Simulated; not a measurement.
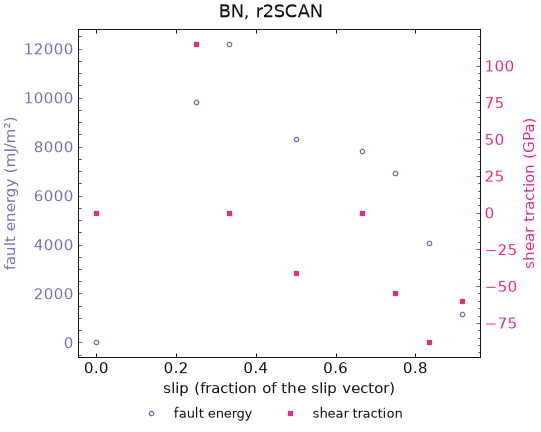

Plotted: fault energy and shear traction against slip for BN, space group F-43m (No. 216).

The given structure:
```yaml
crystal:
  lattice:
    - [1.81300, -1.81300, 0.00000]
    - [1.81300, 0.00000, -1.81300]
    - [7.25200, 7.25200, 7.25200]
  atoms:
    - { symbol: B, position: [0.66667, 0.66667, 0.06247] }
    - { symbol: B, position: [0.00000, 0.00000, 0.89580] }
    - { symbol: B, position: [0.33333, 0.33333, 0.22913] }
    - { symbol: B, position: [0.66667, 0.66667, 0.56247] }
    - { symbol: B, position: [0.00000, 0.00000, 0.39580] }
    - { symbol: B, position: [0.33333, 0.33333, 0.72913] }
    - { symbol: N, position: [0.66667, 0.66667, 0.43747] }
    - { symbol: N, position: [0.00000, 0.00000, 0.27080] }
    - { symbol: N, position: [0.33333, 0.33333, 0.60413] }
    - { symbol: N, position: [0.66667, 0.66667, 0.93747] }
    - { symbol: N, position: [0.00000, 0.00000, 0.77080] }
    - { symbol: N, position: [0.33333, 0.33333, 0.10413] }
```

Method: rigid slide of a crystal across a plane by tilting cell vector c, one fault a cell, unrelaxed, by plane-wave density functional theory with PAW datasets, free energies less that of the undisturbed cell; scalar-relativistic. Level: r2SCAN, no spin polarisation.

wave cutoff 500 eV; k mesh 10×10×2; occupations Gaussian; smearing width 0.05 eV; k shift (0, 0, 0) (mesh steps); start as given; height of the cut 0 (fraction of cell vector c); slip vector (1, 1) (multiples of cell vectors a and b).

The points at slip 0.0833, 0.1667, 0.4167 and 0.5833 are left out of the plot. What values does the calculation give there?

```json
{"slip (fraction of the slip vector)": "0.0833", "fault energy (mJ/m²)": "1305.2", "shear traction (GPa)": "71"}
{"slip (fraction of the slip vector)": "0.1667", "fault energy (mJ/m²)": "5066.0", "shear traction (GPa)": "126"}
{"slip (fraction of the slip vector)": "0.4167", "fault energy (mJ/m²)": "10492.7", "shear traction (GPa)": "-68"}
{"slip (fraction of the slip vector)": "0.5833", "fault energy (mJ/m²)": "7614.9", "shear traction (GPa)": "1"}
```

Note: reference crystal is not relaxed.

Cost: 12 of the runs behind this (r2SCAN single point; inputs of 12 atoms) took 3 to 35 s of wall time each (median 27 s), on 2 threads of Intel Xeon 6975P-C (Granite Rapids) or Intel Xeon at 2.5 GHz (Skylake/Cascade Lake). Launch command: `dft run input.yaml --threads 2 --pin off --max-ram 5120MiB --backend cpu --events-out ev --progress --plain --runs-dir out`. The hosts were shared, so the times are rough. The program was a development build.
